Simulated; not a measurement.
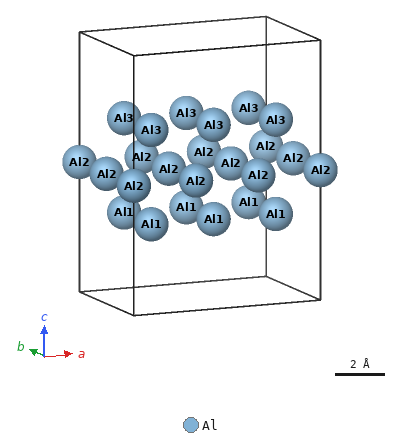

*The structure as given in the input (spheres-only view of the 3 × 2 repeat of the cell, with the vacuum cut short, seen slightly off an axis; atoms are numbered from 1 in the order of the input). An atom can appear more than once, as a periodic image.*

# Geometry relaxation, with input and output: Al (part 1 of 2)

The run: geometry relaxation of Al (slab, 3 atoms in the cell). Method and program: DFT, LDA, plane waves, PAW, PAW set soft_1, no spin polarisation.

The structure derives from an entry of the Crystallography Open Database. The input holds or restrains some coordinates. Figures and captions count atoms from 1; the log counts them from 0 in places.

Log
```
Warning: [file] the record states the generating functional pbe (its physics header spells it `PBE`), which answers neither for hamiltonian.xc's functional nor for the lda family's — results may be inconsistent (PPs are generated against a specific XC)
Engine: dft, aarch64-unknown-linux-gnu
Pseudopotentials: kind: paw
Pseudopotential: Al, paw, valence charge 3, recommended cutoff 420 eV (normal), [file]
Functional definition: SPW92
  exchange = slater_x
  correlation = pw_c
Crystal: 3 atoms, lattice volume = 142.732 Å³
Basis set: ecut = 420 eV, 2841 PW (Γ)
Bands: 9, of which v1, the nominal top of the filled ones, is band 5 counted from 1 (4 counted from 0)
Symmetry: 8 space group operations
k-points: 15 of 100
Non-local potential: Al, projectors of the file, l = 0: 2, l = 1: 2, l = 2: 1
PAW form: soft (Blöchl's): semilocal exchange-correlation on the pseudo side does not see the compensation charge
PAW frozen core: Al, regenerated for the run's functional, and the local potential with it (the file was generated under x = pbe(κ = 0.804, μ = 0.2195149727645171), c = pbe(β = 0.06672455060314922))
PAW one-centre angular grid: Al, 110 points (default); XC on 64 Gauss nodes
Initial density: superposition of atomic densities (neutral atoms: chi_scale 0, normalization atom)
Initial wavefunctions: pseudopotential atomic-orbital guess
Functional: x = slater, c = lda
SCF iter   1: F=—  HF=-1538.176906 eV  |F-HF|=—  |Δ(HF+E_count)|=         —  Δρ=1.76e-2  dr2=3.34e0  ethr=3.10e-3  p=0.000 e·Å  D=4.89e-15 V/Å  ΔV_dip=-0.00 eV  dr2_dipole=2.05e-8  V_vac-E_F(+/−)=6.71/6.71 eV  ⟨swp⟩=8.3  Hψ=1389  notcnv=0
efield: sawtooth ramp at fractional position 0.9800 (placed from the atoms, in the widest stretch of the axis that holds none; the zero of the levels goes with the place), width 0.0400; the density the first Hamiltonian is built on has a dipole p = 0.000 e·Å; the dipole correction subtracts the counter field D = 4.89e-15 V/Å, which shifts the + side's vacuum level by -0.00 eV against the − side's; the planar-averaged density in the ramp window peaks in size at 3.4e-8 e/Å³
preconditioner: auto → LDOS  [metal: Δε(μ)=0.015 eV  Ē_g=7.312 eV  σ=0.100 eV  W_gap=0.08  n_scr=8 (ndim 8)  ℏωp=9.3 eV  f_vac=0.472  D(μ)=1.78/eV (n_scr^D=8)  β→1.0]
SCF iter   2: F=—  HF=-1537.580541 eV  |F-HF|=—  |Δ(HF+E_count)|=   5.96e-1  Δρ=1.10e-2  dr2=5.11e-1  ethr=3.10e-3  p=0.000 e·Å  D=3.38e-5 V/Å  ΔV_dip=-0.00 eV  dr2_dipole=3.18e-8  V_vac-E_F(+/−)=4.17/4.17 eV  ⟨swp⟩=3.9  Hψ=421  notcnv=0  defer=4
SCF iter   3: F=—  HF=-1537.503908 eV  |F-HF|=—  |Δ(HF+E_count)|=   7.66e-2  Δρ=1.94e-3  dr2=2.05e-2  ethr=3.10e-3  p=-0.000 e·Å  D=-6.13e-5 V/Å  ΔV_dip=0.00 eV  dr2_dipole=2.78e-7  V_vac-E_F(+/−)=4.76/4.76 eV  ⟨swp⟩=2.3  Hψ=277  notcnv=0  defer=2
SCF iter   4: F=—  HF=-1537.502740 eV  |F-HF|=—  |Δ(HF+E_count)|=   1.17e-3  Δρ=3.17e-4  dr2=4.15e-4  ethr=2.28e-4  p=0.000 e·Å  D=9.03e-6 V/Å  ΔV_dip=-0.00 eV  dr2_dipole=4.03e-10  V_vac-E_F(+/−)=4.68/4.68 eV  ⟨swp⟩=1.9  Hψ=228  notcnv=0  defer=3
SCF iter   5: F=-1537.502765 eV  HF=-1537.502779 eV  |F-HF|=1.43e-5  |Δ(HF+E_count)|=   3.91e-5  Δρ=6.82e-5  dr2=2.13e-5  ethr=2.50e-7  p=-0.000 e·Å  D=-6.88e-6 V/Å  ΔV_dip=0.00 eV  dr2_dipole=2.43e-9  V_vac-E_F(+/−)=4.68/4.68 eV  ⟨swp⟩=8.8  Hψ=1101  notcnv=0
SCF 1 converged in 5 iterations: F = -1537.502765 eV  dr2 = 2.13e-5
  greatest PAW one-centre occupation: 0.491 electrons in one spin orbital (limit 2), on the Al atom at site 0 (counted from 0), in its partial waves of l = 0
relax step   1: F+E_penalty+E_count = -1537.50276507 eV  Δ(F+E_penalty+E_count) = +0.000e0 eV  max|allowed force component| = 9.601e-2 eV/Å  Δτ_max = 0.0000 Å  (5 SCF iters, dr2 threshold 2.25e-5 eV, accepted)
Initial density: handed on by an earlier stage of this run
Initial wavefunctions: those handed on with the density
iter 1 solved again at ethr=2.36e-4 eV; its pass at ethr=3.10e-3 eV (dr2=2.13e-2 eV) is discarded
SCF iter   1: F=—  HF=-1537.510819 eV  |F-HF|=—  |Δ(HF+E_count)|=         —  Δρ=1.32e-3  dr2=2.09e-2  ethr=2.36e-4  p=-0.000 e·Å  D=-6.87e-6 V/Å  ΔV_dip=0.00 eV  dr2_dipole=3.25e-3  V_vac-E_F(+/−)=4.57/4.57 eV  ⟨swp⟩=1.3  Hψ=883  notcnv=0  defer=4
efield: sawtooth ramp at fractional position 0.9800 (handed on by an earlier solve), width 0.0400; the density the first Hamiltonian is built on has a dipole p = -0.000 e·Å; the dipole correction subtracts the counter field D = -6.87e-6 V/Å, which shifts the + side's vacuum level by +0.00 eV against the − side's; the planar-averaged density in the ramp window peaks in size at 9.7e-7 e/Å³
preconditioner: auto → LDOS  [metal: Δε(μ)=0.092 eV  Ē_g=6.885 eV  σ=0.100 eV  W_gap=0.46  n_scr=8 (ndim 8)  ℏωp=9.3 eV  f_vac=0.490  D(μ)=1.39/eV (n_scr^D=6)  β→1.0]
SCF iter   2: F=—  HF=-1537.510975 eV  |F-HF|=—  |Δ(HF+E_count)|=   1.56e-4  Δρ=1.24e-3  dr2=2.31e-2  ethr=2.32e-4  p=-0.008 e·Å  D=-1.00e-2 V/Å  ΔV_dip=0.18 eV  dr2_dipole=7.07e-3  V_vac-E_F(+/−)=4.81/4.63 eV  ⟨swp⟩=2.4  Hψ=195  notcnv=0  defer=4
SCF iter   3: F=—  HF=-1537.507978 eV  |F-HF|=—  |Δ(HF+E_count)|=   3.00e-3  Δρ=2.95e-4  dr2=3.66e-4  ethr=2.32e-4  p=-0.001 e·Å  D=-1.06e-3 V/Å  ΔV_dip=0.02 eV  dr2_dipole=1.78e-6  V_vac-E_F(+/−)=4.64/4.62 eV  ⟨swp⟩=1.3  Hψ=140  notcnv=0  defer=4
SCF iter   4: F=—  HF=-1537.507937 eV  |F-HF|=—  |Δ(HF+E_count)|=   4.11e-5  Δρ=1.06e-4  dr2=1.87e-4  ethr=4.06e-6  p=-0.001 e·Å  D=-7.19e-4 V/Å  ΔV_dip=0.01 eV  dr2_dipole=4.68e-5  V_vac-E_F(+/−)=4.59/4.58 eV  ⟨swp⟩=2.4  Hψ=201  notcnv=0  defer=4
SCF iter   5: F=—  HF=-1537.507916 eV  |F-HF|=—  |Δ(HF+E_count)|=   2.08e-5  Δρ=4.29e-5  dr2=3.30e-6  ethr=2.08e-6  p=0.000 e·Å  D=2.18e-4 V/Å  ΔV_dip=-0.00 eV  dr2_dipole=5.98e-7  V_vac-E_F(+/−)=4.60/4.60 eV  ⟨swp⟩=1.3  Hψ=138  notcnv=0  defer=4
SCF iter   6: F=—  HF=-1537.507919 eV  |F-HF|=—  |Δ(HF+E_count)|=   2.55e-6  Δρ=1.13e-5  dr2=1.49e-6  ethr=3.66e-8  p=-0.000 e·Å  D=-1.03e-4 V/Å  ΔV_dip=0.00 eV  dr2_dipole=8.40e-7  V_vac-E_F(+/−)=4.60/4.60 eV  ⟨swp⟩=2.3  Hψ=197  notcnv=0  defer=4
SCF iter   7: F=—  HF=-1537.507919 eV  |F-HF|=—  |Δ(HF+E_count)|=   4.67e-8  Δρ=4.27e-6  dr2=2.33e-7  ethr=1.66e-8  p=-0.000 e·Å  D=-3.17e-5 V/Å  ΔV_dip=0.00 eV  dr2_dipole=1.37e-7  V_vac-E_F(+/−)=4.60/4.60 eV  ⟨swp⟩=1.1  Hψ=136  notcnv=0  defer=4
SCF iter   8: F=-1537.507919 eV  HF=-1537.507919 eV  |F-HF|=5.00e-9  |Δ(HF+E_count)|=   7.64e-9  Δρ=5.87e-7  dr2=3.91e-9  ethr=1.11e-9  p=0.000 e·Å  D=1.35e-5 V/Å  ΔV_dip=-0.00 eV  dr2_dipole=1.78e-9  V_vac-E_F(+/−)=4.60/4.60 eV  ⟨swp⟩=8.1  Hψ=752  notcnv=0
SCF 2 converged in 8 iterations: F = -1537.507919 eV  dr2 = 3.91e-9
  greatest PAW one-centre occupation: 0.493 electrons in one spin orbital (limit 2), on the Al atom at site 2 (counted from 0), in its partial waves of l = 0
relax step   2: F+E_penalty+E_count = -1537.50791858 eV  Δ(F+E_penalty+E_count) = -5.154e-3 eV  max|allowed force component| = 3.146e-2 eV/Å  Δτ_max = 0.0691 Å  (8 SCF iters, accepted)
SCF iter   1: F=—  HF=-1537.508140 eV  |F-HF|=—  |Δ(HF+E_count)|=         —  Δρ=5.85e-4  dr2=3.98e-3  ethr=7.36e-4  p=0.000 e·Å  D=1.36e-5 V/Å  ΔV_dip=-0.00 eV  dr2_dipole=1.03e-3  V_vac-E_F(+/−)=4.53/4.53 eV  ⟨swp⟩=3.1  Hψ=514  notcnv=0  defer=4
efield: sawtooth ramp at fractional position 0.9800 (handed on by an earlier solve), width 0.0400; the density the first Hamiltonian is built on has a dipole p = 0.000 e·Å; the dipole correction subtracts the counter field D = 1.36e-5 V/Å, which shifts the + side's vacuum level by -0.00 eV against the − side's; the planar-averaged density in the ramp window peaks in size at 1.1e-6 e/Å³
preconditioner: auto → LDOS  [metal: Δε(μ)=0.078 eV  Ē_g=6.862 eV  σ=0.100 eV  W_gap=0.40  n_scr=8 (ndim 8)  ℏωp=9.3 eV  f_vac=0.489  D(μ)=1.40/eV (n_scr^D=6)  β→1.0]
SCF iter   2: F=—  HF=-1537.508136 eV  |F-HF|=—  |Δ(HF+E_count)|=   3.50e-6  Δρ=4.79e-4  dr2=4.53e-3  ethr=4.42e-5  p=-0.005 e·Å  D=-6.13e-3 V/Å  ΔV_dip=0.11 eV  dr2_dipole=2.57e-3  V_vac-E_F(+/−)=4.59/4.48 eV  ⟨swp⟩=2.1  Hψ=297  notcnv=0  defer=4
SCF iter   3: F=—  HF=-1537.507926 eV  |F-HF|=—  |Δ(HF+E_count)|=   2.10e-4  Δρ=3.24e-4  dr2=3.83e-3  ethr=4.42e-5  p=0.004 e·Å  D=5.30e-3 V/Å  ΔV_dip=-0.10 eV  dr2_dipole=2.40e-3  V_vac-E_F(+/−)=4.46/4.55 eV  ⟨swp⟩=1.9  Hψ=167  notcnv=0  defer=4
SCF iter   4: F=—  HF=-1537.507706 eV  |F-HF|=—  |Δ(HF+E_count)|=   2.19e-4  Δρ=1.78e-4  dr2=9.68e-4  ethr=4.26e-5  p=0.002 e·Å  D=2.48e-3 V/Å  ΔV_dip=-0.04 eV  dr2_dipole=5.28e-4  V_vac-E_F(+/−)=4.47/4.52 eV  ⟨swp⟩=1.0  Hψ=131  notcnv=0  defer=4
SCF iter   5: F=—  HF=-1537.507621 eV  |F-HF|=—  |Δ(HF+E_count)|=   8.48e-5  Δρ=4.90e-5  dr2=6.69e-5  ethr=1.08e-5  p=0.001 e·Å  D=6.38e-4 V/Å  ΔV_dip=-0.01 eV  dr2_dipole=3.76e-5  V_vac-E_F(+/−)=4.50/4.51 eV  ⟨swp⟩=1.0  Hψ=131  notcnv=0  defer=4
SCF iter   6: F=—  HF=-1537.507616 eV  |F-HF|=—  |Δ(HF+E_count)|=   5.82e-6  Δρ=1.10e-5  dr2=7.78e-7  ethr=7.43e-7  p=0.000 e·Å  D=4.64e-5 V/Å  ΔV_dip=-0.00 eV  dr2_dipole=3.31e-7  V_vac-E_F(+/−)=4.51/4.51 eV  ⟨swp⟩=1.5  Hψ=151  notcnv=0  defer=4
iter 7 did not close the SCF: its close was put off until two iterations running show no level that it waits for move by more than its bar (scf_convergence_deferred on its scf_iter line)
SCF iter   7: F=-1537.507616 eV  HF=-1537.507616 eV  |F-HF|=3.13e-8  |Δ(HF+E_count)|=   1.11e-7  Δρ=3.38e-6  dr2=1.79e-8  ethr=1.11e-9  p=-0.000 e·Å  D=-1.35e-5 V/Å  ΔV_dip=0.00 eV  dr2_dipole=2.26e-10  V_vac-E_F(+/−)=4.51/4.51 eV  ⟨swp⟩=7.0  Hψ=923  notcnv=0
iter 8 did not close the SCF: its close was put off until two iterations running show no level that it waits for move by more than its bar (scf_convergence_deferred on its scf_iter line)
SCF iter   8: F=-1537.507616 eV  HF=-1537.507616 eV  |F-HF|=6.73e-9  |Δ(HF+E_count)|=   3.61e-8  Δρ=1.02e-6  dr2=6.03e-9  ethr=1.99e-10  p=-0.000 e·Å  D=-2.93e-6 V/Å  ΔV_dip=0.00 eV  dr2_dipole=3.60e-9  V_vac-E_F(+/−)=4.51/4.51 eV  ⟨swp⟩=3.1  Hψ=497  notcnv=0
SCF iter   9: F=-1537.507616 eV  HF=-1537.507616 eV  |F-HF|=6.96e-10  |Δ(HF+E_count)|=  9.72e-10  Δρ=3.63e-7  dr2=6.52e-10  ethr=6.70e-11  p=-0.000 e·Å  D=-9.76e-6 V/Å  ΔV_dip=0.00 eV  dr2_dipole=3.61e-10  V_vac-E_F(+/−)=4.51/4.51 eV  ⟨swp⟩=2.2  Hψ=410  notcnv=0
SCF 3 converged in 9 iterations: F = -1537.507616 eV  dr2 = 6.52e-10
  greatest PAW one-centre occupation: 0.494 electrons in one spin orbital (limit 2), on the Al atom at site 0 (counted from 0), in its partial waves of l = 0
relax step   3: F+E_penalty+E_count = -1537.50761577 eV  Δ(F+E_penalty+E_count) = +3.028e-4 eV  max|allowed force component| = 5.065e-2 eV/Å  Δτ_max = 0.0383 Å  (9 SCF iters, rejected (line search))
```

A run of the calculation behind this (3 atoms in its input) took 11 s of wall time on one thread of Arm Neoverse V1, with a peak memory of 0.31 GiB. Launch command: `dft run input.yaml --threads 1 --pin off --max-ram 3072MiB --backend cpu --events-out ev --progress --plain --runs-dir out`. The host was shared, and the program was a development build.
